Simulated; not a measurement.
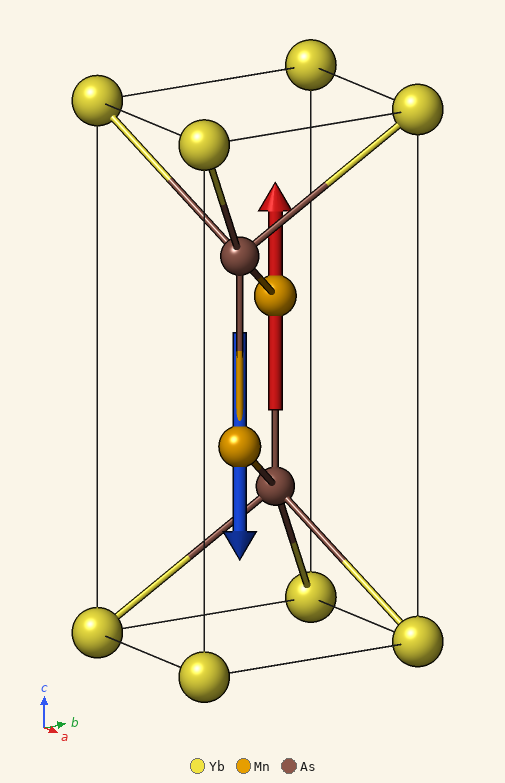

Ball-and-stick representation of a periodic structure, projected slightly off an axis. The edges of the simulation cell are marked. Arrows are the site magnetic moments above 0.25 μB (those induced on non-metal atoms are left out); longer means larger, and red and blue are up and down (without spin-orbit coupling the axis itself is arbitrary).

This is the lowest state found for YbMn2As2. Method used: DFT, PAW plane waves, PBE. It ran with a cutoff energy of 420 eV, k-mesh 7×7×4, Methfessel-Paxton smearing of 0.096 eV, collinear spins.

**What do the arrows say about the order?**

Antiferromagnetic (within this cell). Site moments: 1 Mn +3.5 μB and 1 Mn −3.5 μB. The net spin moment of the whole cell is 0.0 μB.

The model was built from a structure as deposited in the Crystallography Open Database, scaled to 96.1 % of the listed volume. The atoms were relaxed in a fixed cell with DFT, PAW plane waves, PBE.

The run behind this (5 atoms in its input) took 2 min on 2 threads of Intel Xeon 6975P-C (Granite Rapids), with a peak memory of 0.85 GiB. The host was shared, so the time is rough. The program was a development build.
